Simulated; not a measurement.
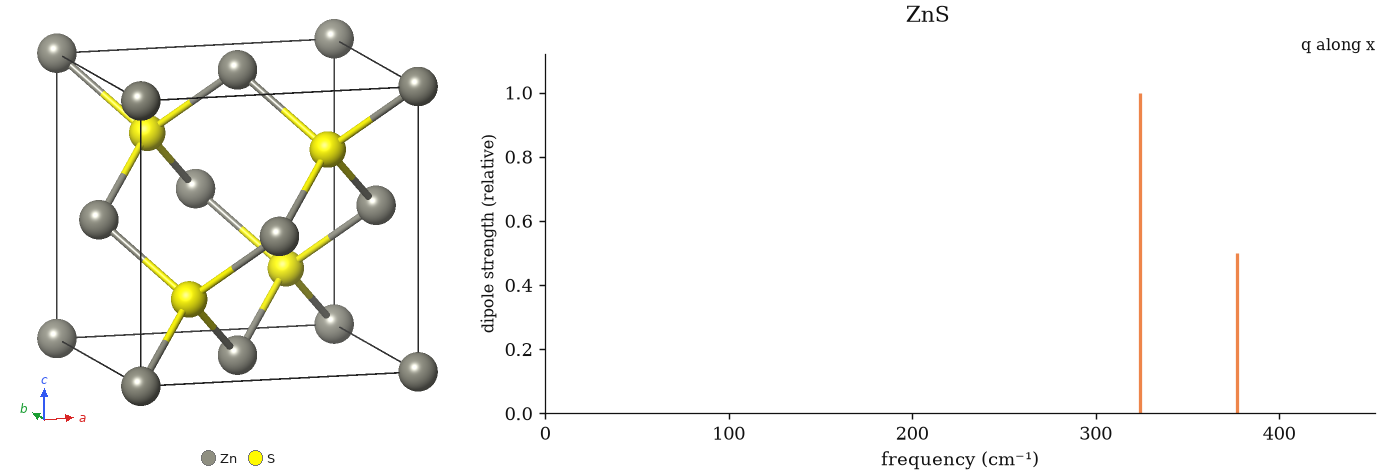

The figure shows the polar optical modes, transverse and longitudinal, approaching the zone centre along x for ZnS, space group F-43m (No. 216). The spectrum is scaled to its strongest line. The conventional cell is drawn beside the plot.

Starting cell:
```yaml
crystal:
  lattice:
    - [0.00000, 2.60685, 2.60685]
    - [2.60685, 0.00000, 2.60685]
    - [2.60685, 2.60685, 0.00000]
  atoms:
    - { symbol: Zn, position: [0.00000, 0.00000, 0.00000] }
    - { symbol: S, position: [0.75000, 0.75000, 0.75000] }
```

Calculation: optical phonons of an insulator on the approach to the zone centre along x, y and z with the field of polar modes, imaginary frequencies are negative; plane waves with PAW datasets. Level: PBE, no spin polarisation.

wave cutoff 420 eV; k mesh 10×10×10; occupations fixed; pressure 12 GPa.

Question: Which of the stronger lines are transverse and which longitudinal?

Answer: The transverse (TO, twofold) lines lie at 324.2 and the longitudinal (LO) ones at 377.0 cm⁻¹, the same along x, y and z by the cubic symmetry.

The PBE phonon run behind this took 85 s on one thread of Arm Neoverse V1, with a peak memory of 0.59 GiB. The command was `dft run input.yaml --threads 1 --pin off --max-ram 3072MiB --backend cpu --events-out ev --progress --plain --runs-dir out`. The host was shared, so the time is rough. The program was a development build.
